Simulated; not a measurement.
Geometry relaxation of In₆CoN₆ (part 1 of 4)

System: In₆CoN₆ (slab, 13 atoms in the cell).
Method: DFT r2SCAN, scalar-relativistic, plane waves, PAW, spin-polarised.

The structure derives from an entry of the Crystallography Open Database. The input holds or restrains some coordinates. It belongs to a series of runs on one base structure; here: Co put at a top N site. Figures and captions count atoms from 1; the log counts them from 0 in places.

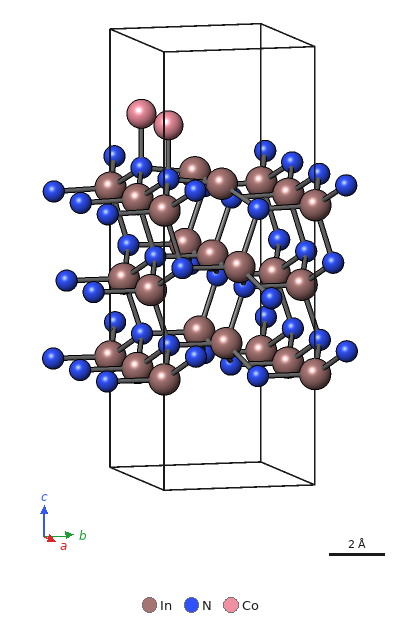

The structure as given in the input (ball-and-stick view of the 2 × 1 repeat of the cell, with the vacuum cut short, seen slightly off an axis; bonded neighbours outside the cell are drawn too). An atom can appear more than once, as a periodic image.

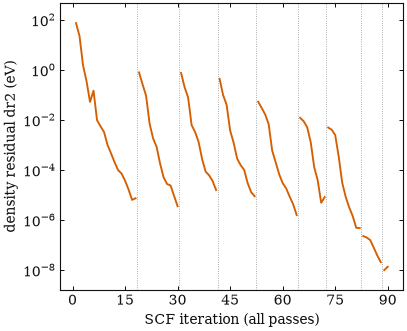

Convergence of the self-consistent field: density residual dr2 against the SCF iteration. Dotted lines part the SCF passes that the log prints in full.

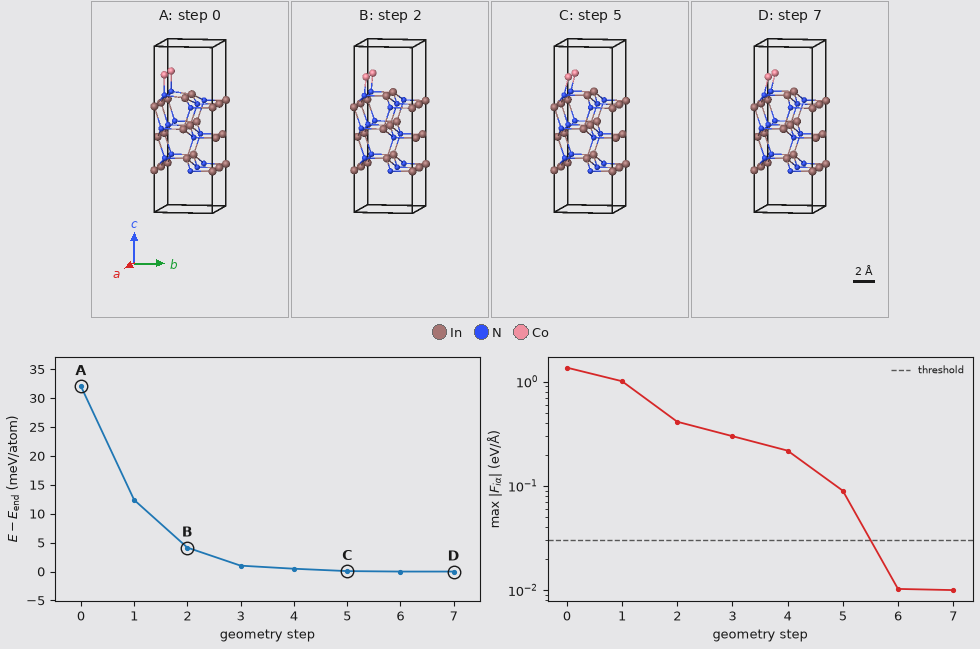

Frames of the restrained relaxation (ball-and-stick view of the 2 × 1 repeat of the cell, with the vacuum cut short, seen slightly off an axis) above the curves, on which the letters mark them (the first geometry is step 0 here and step 1 in the log).

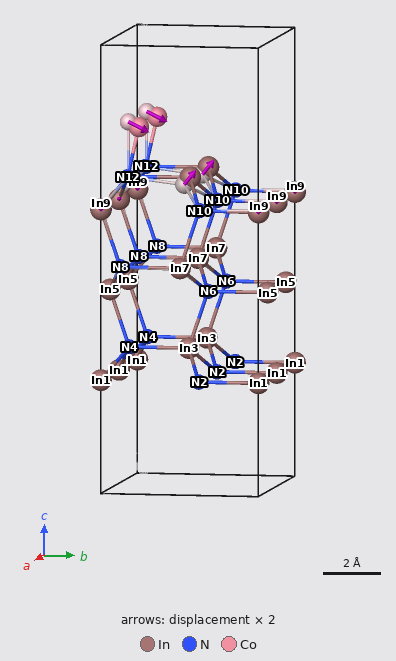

Start (faint) and end (solid) with the displacements as pink arrows, magnified 2 times (ball-and-stick view of the 2 × 1 repeat of the cell, with the vacuum cut short, seen slightly off an axis). After 7 geometry steps the energy has fallen by 32.1 meV per atom. Largest force component left free by the constraints: 1.4 eV/Å at the start, 0.01 eV/Å at the end. The atom that moves furthest is Co13 (0.42 Å). By element the largest moves are Co 0.42 Å, In 0.35 Å, N 0.03 Å. The lattice vectors keep their values. Among the contacts that change: In11–N12 2.042 → 2.275 Å, N12–Co13 1.980 → 1.836 Å, N8–In9 2.240 → 2.158 Å, In9–N12 2.104 → 2.134 Å. Among the angles that change: In11–N12–Co13 96.6° → 76.4°, N10–In11–N12 117.0° → 107.5°, In7–N10–In11 101.5° → 110.3°. (Atoms are counted from 1 in the order of the input.)

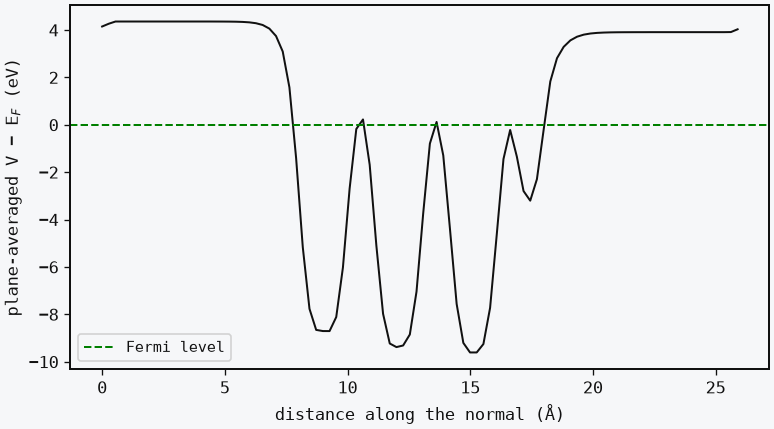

Plane average of the electrostatic potential energy of an electron across the cell, from the Fermi level. The vacuum level lies 3.91 eV above the Fermi level on the upper side and 4.36 eV on the lower.

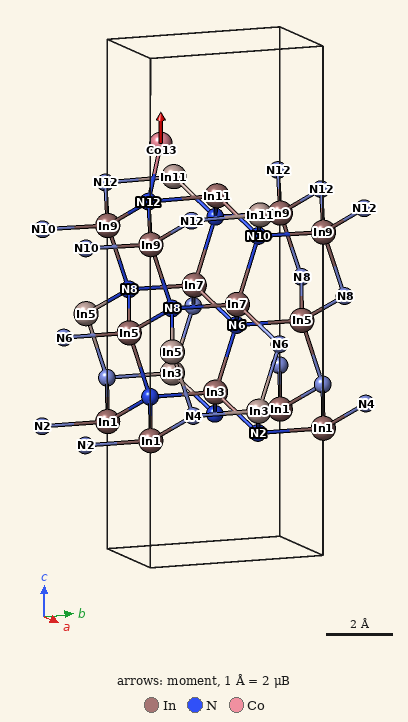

Magnetic moments of the sites as red arrows (ball-and-stick view of the cell of the calculation, with the vacuum cut short, seen slightly off an axis; neighbours outside the cell are drawn fainter; atoms are numbered from 1 in the order of the input); small moments hardly show. The run is collinear, so the axis drawn is arbitrary. Site moments: Co13 (2.01 μB); N12 (0.10 μB). They are counted near the atoms and needn't add up to the moment of the cell.

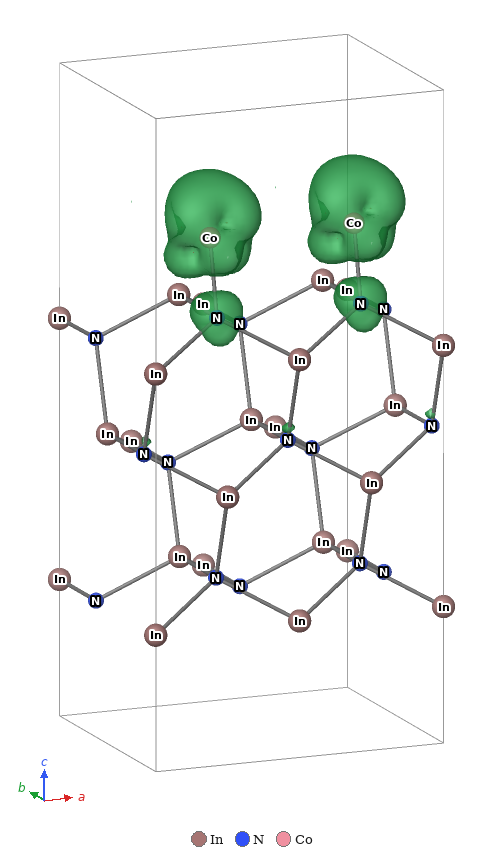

Isosurfaces of the spin density (up minus down) at +0.04 (green) and −0.04 e/Å³ (red), seen slightly off an axis. Sticks mark near contacts. The largest spin moments sit on Co: +2.0 μB in one cell of 13 atoms: a single local moment. The cell of the calculation (13 atoms) carries 2.8 μB net. In a PAW calculation such maps are meaningful between the atoms, not at the nuclei.

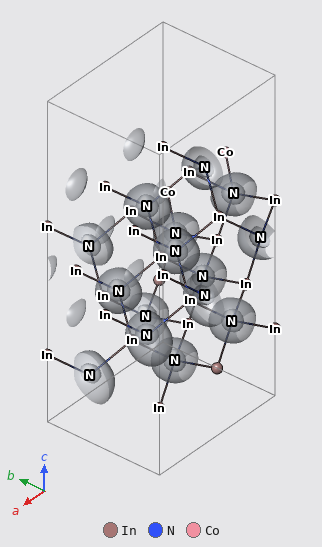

Isosurface of the electron localisation function at 0.7 (grey), seen at an oblique angle. Core shells and regions of very low density are left out. Sticks mark near contacts. Values along some short contacts: Co–N (1.84 Å): the ELF is about 0.30 at the midpoint; no shared pair; the contact is polar. In–N (2.13 Å): the ELF is about 0.20 at the midpoint (no shared pair; the contact is polar).

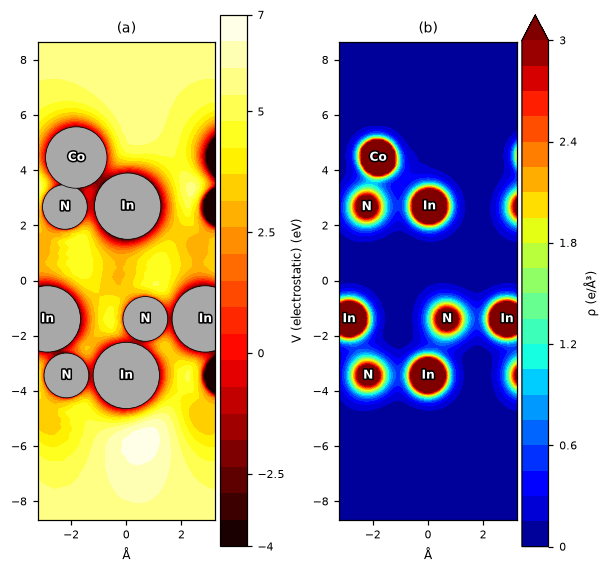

(a) electrostatic potential (local pseudopotential plus Hartree) felt by an electron; (b) valence charge density (pseudo) on the (100) plane of the calculation cell, a cut from vacuum to vacuum. Grey discs, where drawn, cover atomic cores. Co–N (1.84 Å): ρ at the midpoint is about 1 e/Å³. In–N (2.16 Å): ρ is about 0.56 e/Å³ halfway. In–N (2.27 Å): ρ is about 0.46 e/Å³ halfway. The density dies away to nearly zero in the vacuum.

The input that produced these results follows, with the program's output.

Input
```yaml
crystal:
  lattice:
    - [3.5471207748, 0.0, 0.0]
    - [0.0, 5.722755516, 0.0]
    - [0.0, 0.0, 26.1677589697]
  atoms:
    - { symbol: In, position: [0.0, 0.0021670137, 0.3248272048] }
    - { symbol: "N", position: [0.0, 0.6228329863, 0.3248272048] }
    - { symbol: In, position: [0.5, 0.5021670137, 0.3639580133] }
    - { symbol: "N", position: [0.5, 0.1228329863, 0.3639580133] }
    - { symbol: In, position: [0.5, 0.0021670137, 0.4422196304] }
    - { symbol: "N", position: [0.5, 0.6228329863, 0.4422196304] }
    - { symbol: In, position: [0.0, 0.500057848, 0.4790826357] }
    - { symbol: "N", position: [0.0, 0.1218106475, 0.4802471978] }
    - { symbol: In, position: [0.0, 0.0036217598, 0.5618665732] }
    - { symbol: "N", position: [0.0, 0.6268726248, 0.5593983334] }
    - { symbol: In, position: [0.5, 0.4731487071, 0.5880143511] }
    - { symbol: "N", position: [0.5, 0.1186906041, 0.5970318388] }
    - { symbol: Co, position: [0.5, 0.1186906041, 0.67269747], spin: 3.0 }
basis:
  ecutwfc: 500
kpoints:
  mp_grid: { grid: [8, 5, 1] }
hamiltonian:
  xc: r2scan
scf:
  occupations: { method: gaussian, width: 0.05 }
output:
  forces: true
  eigenvalues: true
  populations: true
  write_density: true
  write_potential: true
  elf: true
  volumetric_format: npy
magnetization:
  spin_polarized: true
relax:
  adjacent_minimum: "off"
  f_tol: 0.03
  max_steps: 70
  constraints: [{ sites: [0, 1, 2, 3, 4, 5] }]
efield:
  axis: 3
  dipole_correction: true
  ramp_width: 0.04
```

Run as:
```bash
dft run input.yaml --threads 4 --pin off --max-ram 12288MiB --backend cpu --events-out ev --progress --plain --runs-dir out
```

Output
```
Engine: dft, x86_64-unknown-linux-gnu
Pseudopotentials: kind: paw
Pseudopotential: In, paw, valence charge 13, recommended cutoff 500 eV (meta_gga), In.paw
Pseudopotential: N, paw, valence charge 5, recommended cutoff 500 eV (meta_gga), N.paw
Pseudopotential: Co, paw, valence charge 17, recommended cutoff 500 eV (meta_gga), Co.paw
Functional definition: r2SCAN
  parameter k0 = 0.174
  parameter k1 = 0.065
  parameter a1 = 4.9479
  exchange = r2scan_x(k0 = k0, k1 = k1, a1 = a1)
  correlation = r2scan_c
Crystal: 13 atoms, lattice volume = 531.187 Å³
Basis set: ecut = 500 eV, 13555 PW (Γ), exchange–correlation on 108×180×768 points (64 copies of the dense FFT grid, shifted against one another)
Bands: 77, of which v1, the nominal top of the filled ones, is band 63 counted from 1 (62 counted from 0)
Symmetry: 2 space group operations
k-points: 15 of 40 (time reversal used)
Non-local potential: In, projectors of the file, l = 0: 2, l = 1: 2, l = 2: 2, l = 3: 2
Non-local potential: N, projectors of the file, l = 0: 2, l = 1: 2, l = 2: 1
Non-local potential: Co, projectors of the file, l = 0: 3, l = 1: 2, l = 2: 3, l = 3: 1
PAW form: soft (Blöchl's): semilocal exchange-correlation on the pseudo side does not see the compensation charge
PAW frozen core: In, regenerated for the run's functional (the file was generated under x = pbe(κ = 0.804, μ = 0.2195149727645171), c = pbe(β = 0.06672455060314922))
PAW frozen core: N, regenerated for the run's functional (the file was generated under x = pbe(κ = 0.804, μ = 0.2195149727645171), c = pbe(β = 0.06672455060314922))
PAW frozen core: Co, regenerated for the run's functional (the file was generated under x = pbe(κ = 0.804, μ = 0.2195149727645171), c = pbe(β = 0.06672455060314922))
PAW one-centre angular grid: In, 590 points (default); XC on 289 of its mesh's 2783 points in the sphere
PAW one-centre angular grid: N, 302 points (default); XC on 160 Gauss nodes
PAW one-centre angular grid: Co, 590 points (default); XC on 160 Gauss nodes
Initial density: superposition of atomic densities (neutral atoms: chi_scale 0, normalization atom)
Starting moments: Σ|m| = 3 μB on 1 of 13 sites
Initial wavefunctions: pseudopotential atomic-orbital guess
Functional: x = r2scan, c = r2scan; τ floored in thin density (d = 2e-4 eV/Å³)
```

Cost: the r2SCAN relaxation behind this (13 atoms in its input) took 7.2 min of wall time on 4 threads of Intel Xeon 6975P-C (Granite Rapids), with a peak memory of 3.2 GiB. The host was shared with other jobs. The program was a development build.
